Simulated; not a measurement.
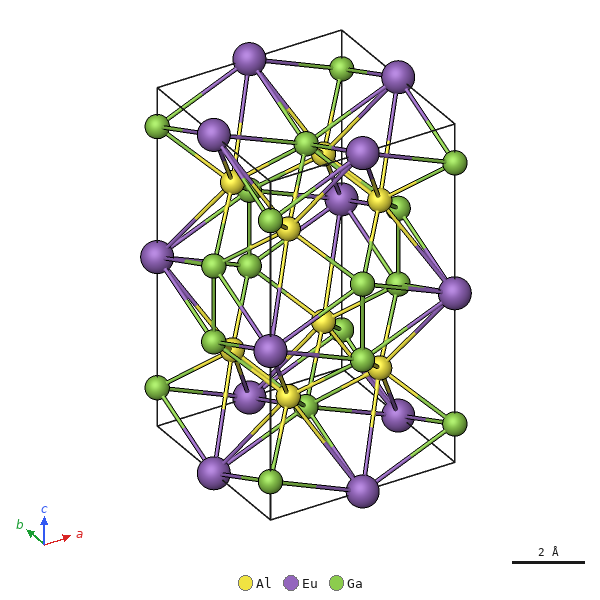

Ball-and-stick drawing of the structure, looking from a general direction. One supercell is framed, with atoms on its boundary repeated. The host is EuAl2Ga2, in a cell of 20 sites, and the cell is neutral.

> What kind of defect was put in?

An europium vacancy. Around the empty site lie eight Ga and eight Al at about 3.3 to 3.5 Å.

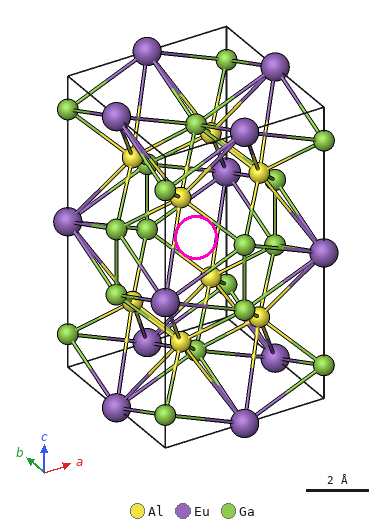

The same cell with a ring at the defect's site.

The atoms were relaxed in the host's cell with the program, DFT PBE, scalar-relativistic, plane waves, PAW.

Timing: the PBE relaxation behind this (19 atoms in its input) took 3.4 min of wall time on 8 threads of Arm Neoverse V1, with a peak memory of 2.6 GiB. The machine was shared, and the program was a development build.
